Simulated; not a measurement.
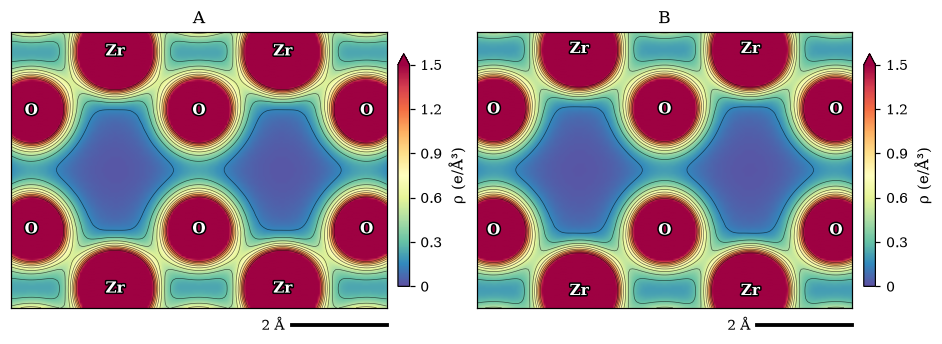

ZrO₂. The valence electron density of two cells that differ in size, on the (11̄0) plane of each (indices in the axes of the calculation cell), at one length scale and on one colour scale: B has 11.0 Å³ an atom and A 10.3.

All numbers below come from Kohn-Sham DFT of a periodic cell, PBEsol, built-in PAW.

The larger cell:

```cif
data_structure
_symmetry_space_group_name_H-M 'P 1'
_symmetry_Int_Tables_number 1
_cell_length_a 3.5993
_cell_length_b 3.5993
_cell_length_c 3.5993
_cell_angle_alpha 60.000
_cell_angle_beta 60.000
_cell_angle_gamma 60.000
_cell_volume 32.97
loop_
_atom_site_label
_atom_site_type_symbol
_atom_site_fract_x
_atom_site_fract_y
_atom_site_fract_z
_atom_site_occupancy
Zr1 Zr 0.00000 0.00000 0.00000 1
O1 O 0.75000 0.75000 0.75000 1
O2 O 0.25000 0.25000 0.25000 1
```

The smaller cell: a = 3.526 Å, b = 3.526 Å, c = 3.526 Å, α = 60.00°, β = 60.00°, γ = 60.00°.

What does the compression do to the bonding and the properties?

Answer. From the larger cell to the smaller, Zr–O goes from 2.20 to 2.16 Å, and the density at its midpoint from 0.53 to 0.59 e/Å³; the pressure goes from −3.8 to 13 GPa; the Kohn–Sham gap goes from 3.3 eV to 3.5 eV.

Timing: two timed runs behind this (PBEsol single point; inputs of 3 atoms) needed 1.2 s of wall time each, on 2 threads of AMD EPYC 7R43 (Zen 3). Launch command: `dft run input.yaml --threads 2 --pin off --max-ram 5632MiB --backend cpu --events-out ev --progress --plain --runs-dir out`. The hosts were shared, and the program was a development build.
